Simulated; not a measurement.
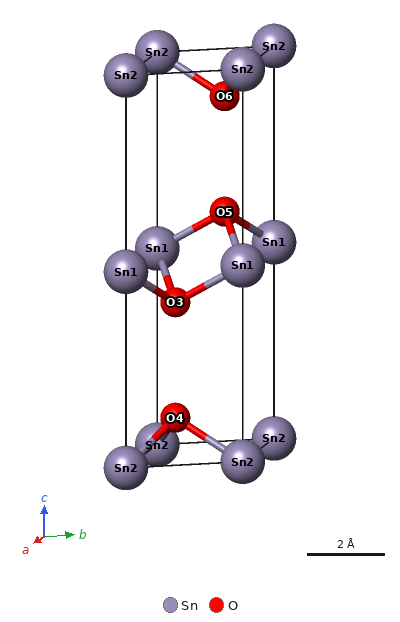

Figure 1. The structure as given in the input (ball-and-stick view of the cell of the calculation, seen slightly off an axis; atoms are numbered from 1 in the order of the input).

**SnO$_{2}$: a changed input and its effect**

System: SnO$_{2}$ (P6₃/mmc, 6 atoms in the cell).
Method of run 1: DFT LDA+D3(BJ), scalar-relativistic, plane waves, PAW, no spin polarisation.

The structure derives from a Materials Project entry. Text and figures count atoms from 1; the logs count them from 0 in places.

## The input, run 1
```yaml
crystal:
  lattice:
    - [3.1515672455, 0.0, 0.0]
    - [-1.5757836228, 2.7293372963, 0.0]
    - [0.0, 0.0, 10.4449241649]
  atoms:
    - { symbol: Sn, position: [0.0, 0.0, 0.5] }
    - { symbol: Sn, position: [0.0, 0.0, 0.0] }
    - { symbol: O, position: [0.6666666667, 0.3333333333, 0.3970883154] }
    - { symbol: O, position: [0.6666666667, 0.3333333333, 0.1029116846] }
    - { symbol: O, position: [0.3333333333, 0.6666666667, 0.6029116846] }
    - { symbol: O, position: [0.3333333333, 0.6666666667, 0.8970883154] }
basis:
  ecutwfc: 520.0
kpoints:
  mp_grid: { grid: [12, 12, 4] }
hamiltonian:
  xc: lda
  pseudopotentials: { kind: paw }
  dispersion: d3bj
scf:
  occupations: { method: gaussian, width: 0.05 }
output:
  forces: true
  stress: true
  eigenvalues: true
```

Command:
```bash
dft run input.yaml --threads 1 --pin off --max-ram 2048MiB --backend cpu --events-out ev --progress --plain --runs-dir out
```

Hardware: 1 thread of Arm Neoverse N1, 98 GiB of memory available, shared host.

## Output, shortened to warnings, some set-up lines, iterations and results (run 1)
```
Warning: the engine holds no damping parameters fitted to this dispersion correction and functional, so the run takes those fitted to pbe (hamiltonian.dispersion, under Limitations)
Basis set: ecut = 520 eV, 2397 PW (Γ)
Symmetry: 24 space group operations
k-points: 57 of 576
Initial density: superposition of atomic densities (neutral atoms: chi_scale 0, normalization atom), corrected by the library's trained network
[...]
SCF iter   1: F=—  HF=-13979.917962 eV  |F-HF|=—  |Δ(HF+E_count)|=         —  Δρ=1.67e-2  dr2=2.21e-1  ethr=1.77e-3  ⟨swp⟩=6.6  Hψ=8348  notcnv=0
SCF iter   2: F=—  HF=-13979.858245 eV  |F-HF|=—  |Δ(HF+E_count)|=   5.97e-2  Δρ=5.08e-3  dr2=8.11e-3  ethr=4.26e-4  ⟨swp⟩=2.0  Hψ=3018  notcnv=0  defer=109
SCF iter   3: F=—  HF=-13979.855473 eV  |F-HF|=—  |Δ(HF+E_count)|=   2.77e-3  Δρ=2.09e-3  dr2=2.13e-3  ethr=1.56e-5  ⟨swp⟩=2.0  Hψ=3375  notcnv=0  defer=52
SCF iter   4: F=—  HF=-13979.854782 eV  |F-HF|=—  |Δ(HF+E_count)|=   6.92e-4  Δρ=3.70e-4  dr2=1.23e-4  ethr=4.09e-6  ⟨swp⟩=2.0  Hψ=2966  notcnv=0  defer=52
SCF iter   5: F=—  HF=-13979.854779 eV  |F-HF|=—  |Δ(HF+E_count)|=   3.09e-6  Δρ=8.44e-5  dr2=9.52e-6  ethr=2.37e-7  ⟨swp⟩=2.3  Hψ=2295  notcnv=0  defer=52
SCF iter   6: F=—  HF=-13979.854783 eV  |F-HF|=—  |Δ(HF+E_count)|=   4.16e-6  Δρ=1.61e-5  dr2=3.09e-7  ethr=1.83e-8  ⟨swp⟩=2.0  Hψ=2328  notcnv=0  defer=52
SCF iter   7: F=-13979.854783 eV  HF=-13979.854783 eV  |F-HF|=8.23e-9  |Δ(HF+E_count)|=   2.07e-7  Δρ=3.22e-6  dr2=8.73e-9  ethr=1.92e-10  ⟨swp⟩=9.8  Hψ=8242  notcnv=0
SCF 1 converged in 7 iterations: F = -13979.854783 eV  dr2 = 8.73e-9
SCF converged after 7 iterations
Free energy (F): -13979.854783 eV
Harris-Foulkes:  -13979.854783 eV  (|F-HF|=8.23e-9)
Internal energy: -13979.854783 eV  (E = F + TS)
E sigma→0 (E₀):  -13979.854783 eV
Fermi energy:    6.259160 eV
--- Per-component energies (eV) ---
  E_band       = -312.199842
  E_kinetic    = 1072.578736
  E_local      = -4474.268133  (includes V_loc(G=0)·N_el)
  E_nonlocal   = 149.690894
  E_hartree    = 2195.040841
  E_xc         = -1041.362466
  E_vxc        = -563.267917  (∫ρ·V_xc dr)
  E_paw        = -8597.074577  (= ΣΔE_a)
  E_vpaw       = -887.020355  (= ΣTr[D̂ρ^β])
  E_aug_tail   = 0.002894  (compensation charges beyond the density's cutoff)
  E_ewald      = -3284.683937
  E_disp       = -1.016517  (pairwise vdW)
  E_core_change = 1.237482  (= ΣΔE_core)
  E_smearing   = -0.000000  (= −TS)
  E_closure    = -0.000000  (closes the sum)
  Σ components = -13979.854783   (vs F -13979.854783, Δ=0.00e0)
--- Forces (eV/Å), atoms counted from 1 ---
  atom   1  Sn     0.00000000     0.00000000     0.00000000
  atom   2  Sn     0.00000000     0.00000000     0.00000000
  atom   3  O      0.00000000    -0.00000000     1.05542497
  atom   4  O      0.00000000    -0.00000000    -1.05542497
  atom   5  O     -0.00000000     0.00000000    -1.05542497
  atom   6  O     -0.00000000     0.00000000     1.05542497
  max |Σ_I F_I| component: 2.22e-16 eV/Å
--- Stress (GPa, compression-positive) ---
       -5.177936       0.000000       0.000000
       -0.000000      -5.177936       0.000000
        0.000000       0.000000      -9.903728
  P = ⅓ Tr σ = -6.7532 GPa (-67.532 kbar)
```

The input of run 2 differs as follows (lines with − go, lines with + come):
```diff
-  ecutwfc: 520.0
+  ecutwfc: "250 eV"
-  mp_grid: { grid: [12, 12, 4] }
+  mp_grid: { grid: [18, 18, 6] }
```

Predict how the results change.

The free energy of run 2 is 1451.7 meV per atom higher, the joint effect of these numerical settings. The gap on the mesh goes from 2.16 to 2.11 eV. The pressure goes from −6.75 to −5.57 GPa. The largest force goes from 1.055 to 1.164 eV/Å. The number of SCF iterations is the same. The irreducible k-points go from 57 to 148. The plane waves at Γ go from 2397 to 777.

## Output, shortened to warnings, some set-up lines, iterations and results (run 2)
```
Warning: basis.ecutwfc = 250 eV is below the records' recommended 420 eV, and the density's cutoff is lower with it unless basis.ecutrho_ratio is high enough to keep the records' density cutoff: compare with a run at a higher cutoff
Warning: the engine holds no damping parameters fitted to this dispersion correction and functional, so the run takes those fitted to pbe (hamiltonian.dispersion, under Limitations)
Basis set: ecut = 250 eV, 777 PW (Γ)
Symmetry: 24 space group operations
k-points: 148 of 1944
Initial density: superposition of atomic densities (neutral atoms: chi_scale 0, normalization atom), corrected by the library's trained network
[...]
SCF iter   1: F=—  HF=-13971.739463 eV  |F-HF|=—  |Δ(HF+E_count)|=         —  Δρ=6.27e-2  dr2=1.70e0  ethr=1.77e-3  ⟨swp⟩=6.5  Hψ=20875  notcnv=0
SCF iter   2: F=—  HF=-13971.164172 eV  |F-HF|=—  |Δ(HF+E_count)|=   5.75e-1  Δρ=1.63e-2  dr2=7.89e-2  ethr=1.77e-3  ⟨swp⟩=2.0  Hψ=8878  notcnv=0  defer=282
SCF iter   3: F=—  HF=-13971.145665 eV  |F-HF|=—  |Δ(HF+E_count)|=   1.85e-2  Δρ=8.53e-3  dr2=1.17e-2  ethr=1.52e-4  ⟨swp⟩=3.0  Hψ=8761  notcnv=0  defer=134
SCF iter   4: F=—  HF=-13971.144805 eV  |F-HF|=—  |Δ(HF+E_count)|=   8.60e-4  Δρ=1.78e-3  dr2=7.80e-4  ethr=2.26e-5  ⟨swp⟩=2.0  Hψ=7814  notcnv=0  defer=134
SCF iter   5: F=—  HF=-13971.144826 eV  |F-HF|=—  |Δ(HF+E_count)|=   2.14e-5  Δρ=1.44e-4  dr2=7.90e-6  ethr=1.50e-6  ⟨swp⟩=2.2  Hψ=5908  notcnv=0  defer=134
SCF iter   6: F=—  HF=-13971.144827 eV  |F-HF|=—  |Δ(HF+E_count)|=   9.96e-7  Δρ=2.66e-5  dr2=4.01e-7  ethr=1.52e-8  ⟨swp⟩=2.0  Hψ=6754  notcnv=0  defer=134
SCF iter   7: F=-13971.144827 eV  HF=-13971.144827 eV  |F-HF|=9.10e-9  |Δ(HF+E_count)|=   1.39e-7  Δρ=2.67e-6  dr2=9.37e-9  ethr=1.92e-10  ⟨swp⟩=11.1  Hψ=22775  notcnv=0
SCF 1 converged in 7 iterations: F = -13971.144827 eV  dr2 = 9.37e-9
SCF converged after 7 iterations
Free energy (F): -13971.144827 eV
Harris-Foulkes:  -13971.144827 eV  (|F-HF|=9.10e-9)
Internal energy: -13971.144827 eV  (E = F + TS)
E sigma→0 (E₀):  -13971.144827 eV
Fermi energy:    6.268512 eV
--- Per-component energies (eV) ---
  E_band       = -317.208936
  E_kinetic    = 1110.013937
  E_local      = -4461.582662  (includes V_loc(G=0)·N_el)
  E_nonlocal   = 115.963592
  E_hartree    = 2185.201947
  E_xc         = -1051.747095
  E_vxc        = -576.571801  (∫ρ·V_xc dr)
  E_paw        = -8584.584015  (= ΣΔE_a)
  E_vpaw       = -875.492018  (= ΣTr[D̂ρ^β])
  E_aug_tail   = 0.052441  (compensation charges beyond the density's cutoff)
  E_ewald      = -3284.683937
  E_disp       = -1.016517  (pairwise vdW)
  E_core_change = 1.237482  (= ΣΔE_core)
  E_smearing   = -0.000000  (= −TS)
  E_closure    = -0.000000  (closes the sum)
  Σ components = -13971.144827   (vs F -13971.144827, Δ=0.00e0)
--- Forces (eV/Å), atoms counted from 1 ---
  atom   1  Sn     0.00000000     0.00000000     0.00000000
  atom   2  Sn     0.00000000     0.00000000     0.00000000
  atom   3  O      0.00000000    -0.00000000     1.16375565
  atom   4  O      0.00000000    -0.00000000    -1.16375565
  atom   5  O     -0.00000000     0.00000000    -1.16375565
  atom   6  O     -0.00000000     0.00000000     1.16375565
  max |Σ_I F_I| component: 2.22e-16 eV/Å
--- Stress (GPa, compression-positive) ---
       -3.076128       0.000000       0.000000
        0.000000      -3.076128       0.000000
        0.000000       0.000000     -10.561390
  P = ⅓ Tr σ = -5.5712 GPa (-55.712 kbar)
```

## The two runs side by side

```tsv
quantity	run 1	run 2
outcome	converged	converged
free energy per atom (eV)	−2329.9758	−2328.5241
gap on the mesh (eV)	2.16	2.11
pressure (GPa)	−6.75	−5.57
largest force (eV/Å)	1.055	1.164
SCF iterations	7	7
irreducible k-points	57	148
plane waves at Γ	2397	777
wall time (shared host)	21 s	19 s
```

For run 1: Warnings: the dispersion correction has no parameters fitted for this combination and takes those fitted for PBE. For run 2: These settings are looser than, or depart from, a standard set-up, so the numbers are not reference values for this system. Warnings: the cutoff is below the recommended one; the dispersion correction has no parameters fitted for this combination and takes those fitted for PBE.
